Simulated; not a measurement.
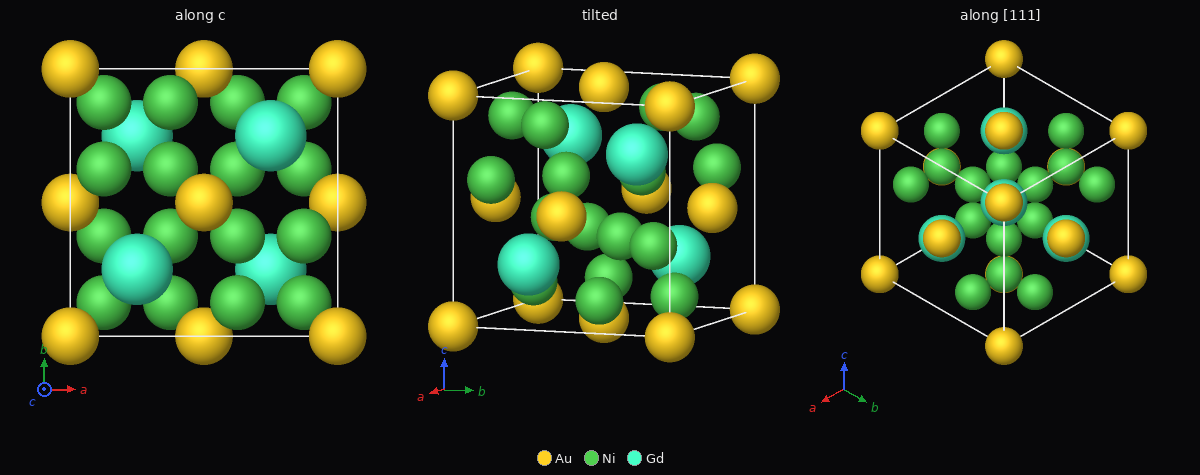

Crystal structure, spheres-only style, seen along the c axis, slightly off an axis and along [111]. The conventional unit cell is drawn as a box.

Edges and angles: a = 7.02 Å, b = 7.02 Å, c = 7.02 Å, α = 90.00°, β = 90.00°, γ = 90.00°.

### Determine the stoichiometry.

GdNi$_{4}$Au. The cell holds 4 Gd, 16 Ni, 4 Au, counting shared atoms by their share.

### What are the crystal system and the lattice centring?

Face-centred cubic.

Origin of the cell: a structure listed in the Materials Project, with elements exchanged, so it need not be a known form of the compound. Earlier steps of the study, as a rule a relaxation of our own, may have changed the cell and positions, so they can lie some per cent off the listed ones. It was run through an electronic-structure code as a DFT input.

Timing: the PBE single point behind this (6 atoms in its input) needed 5.8 s of wall time on 8 threads of Arm Neoverse V1, with a peak memory of 0.61 GiB. The host was shared, and the program was a development build.
